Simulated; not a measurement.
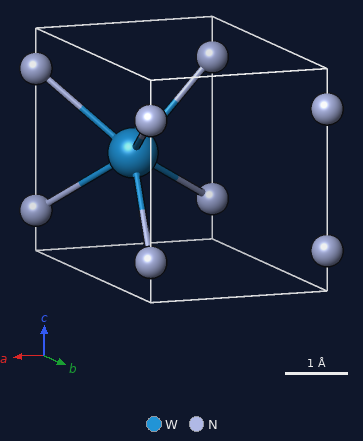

Phonons of a crystal of WN2, space group P-6m2 (No. 187), at the zone centre. A ball-and-stick model of the cell of the calculation, seen from a free direction.

The calculation used an electronic-structure code, DFT PBEsol, scalar-relativistic, plane waves, PAW.

Input
```yaml
crystal:
  lattice:
    - [2.8959440897, 0.0, 0.0]
    - [-1.4479720448, 2.5079611497, 0.0]
    - [0.0, 0.0, 3.8891200436]
  atoms:
    - { symbol: W, position: [0.6666666667, 0.3333333333, 0.5] }
    - { symbol: "N", position: [1.0, 0.0, 0.8187632887] }
    - { symbol: "N", position: [1.0, 0.0, 0.1812367113] }
basis:
  ecutwfc: 420
kpoints:
  mp_grid: { grid: [12, 12, 8] }
hamiltonian:
  xc: pbesol
scf:
  occupations: { method: gaussian, width: 0.05 }
output:
  eigenvalues: true
phonons:
  method: fd
  supercell: [1, 1, 1]
  amplitude: 0.02
  eigenvectors: true
  dielectric: false
```

Launched with:
```bash
dft run input.yaml --threads 2 --pin off --max-ram 5120MiB --backend cpu --events-out ev --progress --plain --runs-dir out
```

Frequencies are those without the non-analytic (LO–TO) term.

Q: Which optical modes does it have, at what frequencies, and is it stable there?

A: The calculation's cell holds 3 atoms, so there are 6 optical modes, in 4 levels. The optical modes span E′ + E″ + A₂″ + A₁′. No level is unstable.

```json
{"level": "1", "symmetry": "E′", "frequency (cm⁻¹)": "563", "activity": "infrared- and Raman-active"}
{"level": "2", "symmetry": "E″", "frequency (cm⁻¹)": "636", "activity": "Raman-active"}
{"level": "3", "symmetry": "A₂″", "frequency (cm⁻¹)": "748", "activity": "infrared-active"}
{"level": "4", "symmetry": "A₁′", "frequency (cm⁻¹)": "1091", "activity": "Raman-active"}
```

The displacement patterns (one member of each degenerate set):

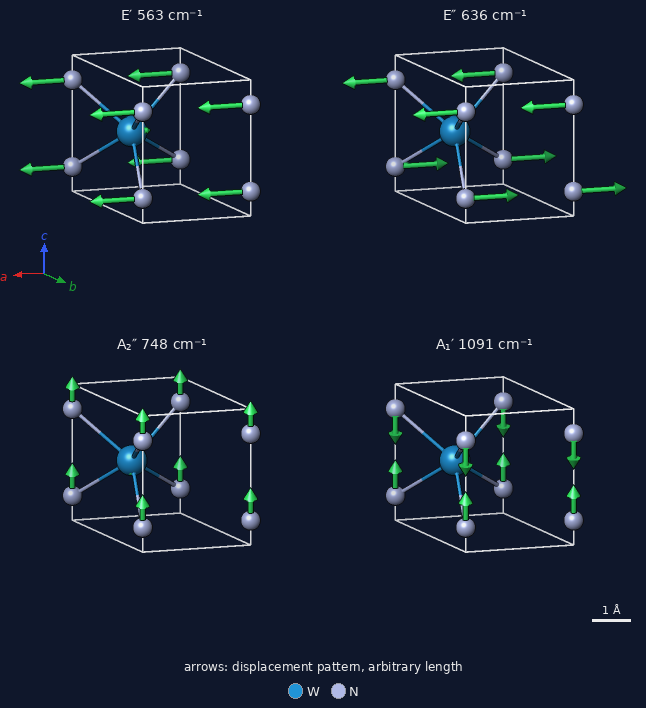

Timing: the PBEsol phonon run behind this took 31 s of wall time on 2 threads of Arm Neoverse V1, with a peak memory of 0.48 GiB. The host was shared with other jobs. The program was a development build.
